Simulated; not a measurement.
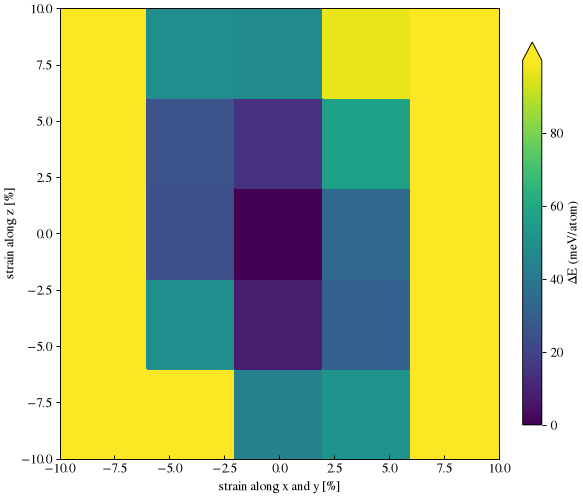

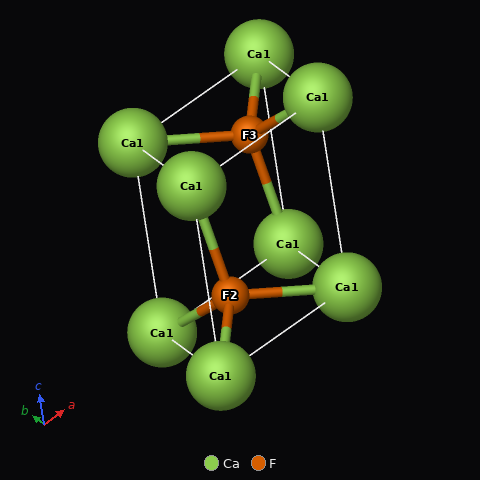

Energy landscape of CaF2 (Fm-3m, No. 225; 3 atoms in the cell). The cell is strained homogeneously, by one strain along x and y and another along z, with fractional coordinates fixed (x, y and z along the cube axes). Coordinates scanned: (1) strain along x and y; (2) strain along z. Grid: 5 × 5 points. Energies are in meV/atom, from the lowest grid point. The reference cell is the one listed in the database, not relaxed at this level. Level of theory: DFT r2SCAN, scalar-relativistic, plane waves, PAW. Settings: cutoff 500 eV, k-mesh 8×8×8, gaussian smearing 0.05 eV, no spin polarisation.

In the figure: one coloured cell a grid point, one colour for all values above the top of the scale. The second picture is the structure at the lowest point

Describe this landscape.

The lowest grid point is at strain along x and y = 0 %, strain along z = 0 %. It is the only kind of minimum in the scanned range. The highest grid point, strain along x and y = −8 %, strain along z = −8 %, lies 257 meV/atom above the lowest. Round the minimum the valley is somewhat tilted: raising strain along x and y shifts the best value of strain along z downwards (coupling k₁₂/√(k₁₁k₂₂) about 0.4). The gap on the k-mesh is 8.0 eV at the lowest point and runs from 6.5 to 9.4 eV over the map.

Grid values (meV/atom):

| strain along z ↓, strain along x and y → | −8 | −4 | 0 | 4 | 8 |
| --- | --- | --- | --- | --- | --- |
| 8 | 115 | 48 | 48 | 97 | 181 |
| 4 | 106 | 25 | 14 | 57 | 138 |
| 0 | 125 | 24 | 0 | 34 | 110 |
| −4 | 173 | 49 | 8 | 30 | 100 |
| −8 | 257 | 104 | 43 | 52 | 112 |
